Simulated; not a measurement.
Cell and atoms:

```yaml
crystal:
  lattice:
    - [3.18354, 0.00000, 0.00000]
    - [0.00000, 3.18354, 0.00000]
    - [0.00000, 0.00000, 3.23277]
  atoms:
    - { symbol: Ti, position: [0.00000, 0.00000, 0.00000] }
    - { symbol: Ti, position: [0.50000, 0.50000, 0.50000] }
```

> Interpret the file: composition, symmetry and coordination.

The element is titanium. Strictly the space group is I4/mmm (No. 139, within 0.01 Å). It is a distorted form of a body-centred cubic structure, space group Im-3m (No. 229) within 0.25 Å: body-centred cubic (W type). The cell holds two atoms. Ti sits among eight Ti in a cubic arrangement at 2.77 Å. Not all metal-metal contacts are counted. The bonds build a three-dimensional framework.

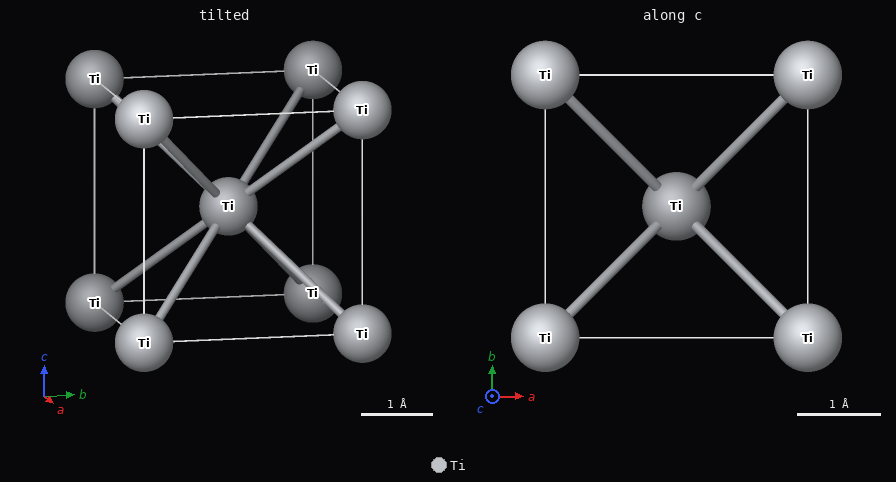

We look at a ball-and-stick model of the crystal slightly off an axis and along the c axis. The frame is the drawn cell (a repeat of the simulation cell); atoms at its boundary are shown with their periodic copies.

The structure comes from a measured structure from the Crystallography Open Database. The cell was then strained or its atoms displaced on purpose. It was the input of a calculation with the program.

Time and hardware: a run of the LDA single point behind this took 4.3 s of wall time on one thread of Intel Xeon Platinum 8488C (Sapphire Rapids), with a peak memory of 0.43 GiB. Command: `dft run input.yaml --threads 1 --pin off --max-ram 2560MiB --backend cpu --events-out ev --progress --plain --runs-dir out`. The host was shared, and the program was a development build.
